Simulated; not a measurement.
System: CaMnO₃, space group Pm-3m (No. 221).

The given structure:
```xyz
5
Lattice="3.8017 0.0000 0.0000 0.0000 3.8017 0.0000 0.0000 0.0000 3.8017" Properties=species:S:1:pos:R:3 pbc="T T T"
Ca    1.9009    1.9009    1.9009
Mn    0.0000    0.0000    0.0000
O     1.9009    0.0000    0.0000
O     0.0000    1.9009    0.0000
O     0.0000    0.0000    1.9009
```

Calculation: several magnetic starts of one crystal ranked with cell and atoms relaxed in each order, signs over the magnetic atoms (u up, d down), a propagation vector with a half doubling the cell with reversed moments; plane-wave DFT of a periodic cell. Level: PBE.

- cell charge: 0 e
- exact exchange fraction: 0
- dispersion correction: none
- potentials: PAW default
- wave cutoff: 420 eV
- k mesh: 10x10x10
- k shift: none
- occupation rule: Gaussian
- occupation width: 0.1 eV

The k mesh is that of the cell as given; doubled cells use half as many points along the doubled vectors; key: 1 = non-magnetic; 2 = ferromagnetic; 3 = antiferromagnetic doubled q=(1/2 1/2 1/2).

Predict the energy above the lowest of each magnetic start.

Among these starts the lowest is no. 3; the next, no. 2, is 33 meV/atom higher.

```csv
magnetic start,energy above the lowest (meV/atom),largest site moment (μB),final order
no. 1,198,0.000,non-magnetic
no. 2,33,2.321,ferromagnetic
no. 3,0,2.212,antiferromagnetic
```

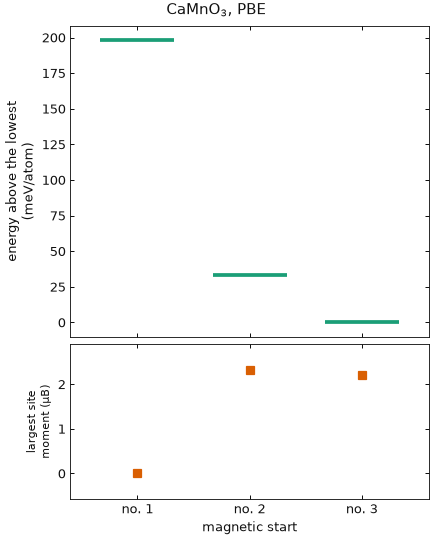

Timing: 3 timed runs behind this (PBE cell relaxation; inputs of 5 to 10 atoms) needed 27 to 76 s of wall time each, on one thread of AMD EPYC 7B13 (Zen 3). Launch command: `dft run input.yaml --threads 1 --pin off --max-ram 2560MiB --backend cpu --events-out ev --progress --plain --runs-dir out`. The hosts were shared with other jobs. The program was a development build.
